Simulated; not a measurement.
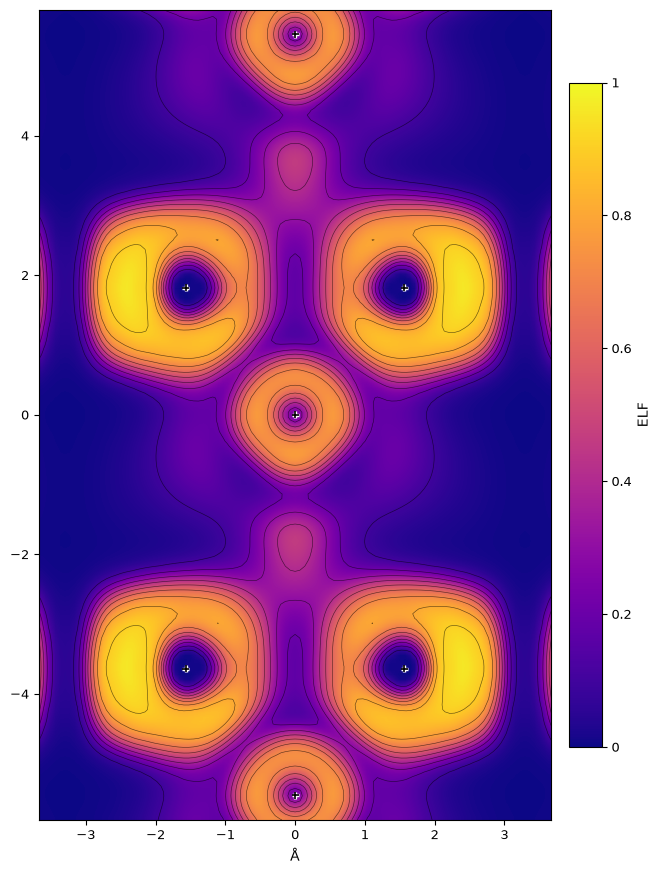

The ELF on a plane through atoms (crosses mark nuclei in the plane).

Level of theory: DFT PBE+D3(BJ), scalar-relativistic, plane waves, PAW.

Candidates:
A. C, a = 2.47 Å, b = 2.47 Å, c = 3.63 Å, α = 90.00°, β = 90.00°, γ = 120.00°. Space group P6/mmm; a structure from a database of computed crystals, not necessarily the ambient phase; changed on purpose from its base cell (volume × 1.02, shape and atoms relaxed).
B. B5N5O (slab), a = 2.51 Å, b = 2.51 Å, c = 32.23 Å, α = 90.00°, β = 90.00°, γ = 120.00°. The program warned that a starting moment wasn't kept; spin-polarised, but the moments vanished.
C. MoS2, a = 6.30 Å, b = 6.30 Å, c = 6.65 Å, α = 90.00°, β = 90.00°, γ = 120.00°. Space group P-6m2; a cell that goes back to a database of computed crystals (as listed there, or changed since), not necessarily the ambient phase; computed without spin polarisation.

Q: Which candidate gave the map?

A: Candidate C: MoS2 on the (110) plane of the calculation cell, which holds Mo and S. Mo–S (2.40 Å): the ELF peaks at about 0.85 in the valence shell of S, 0.8 Å from its nucleus, and is about 0.45 at the midpoint.

Run times: 3 timed runs behind this (inputs of 2 to 12 atoms) took 7.6 s to 2.3 min of wall time each, on one thread of AMD EPYC 9R45 (Zen 5) or Intel Xeon 6975P-C (Granite Rapids). The hosts were shared with other jobs. The program was a development build.
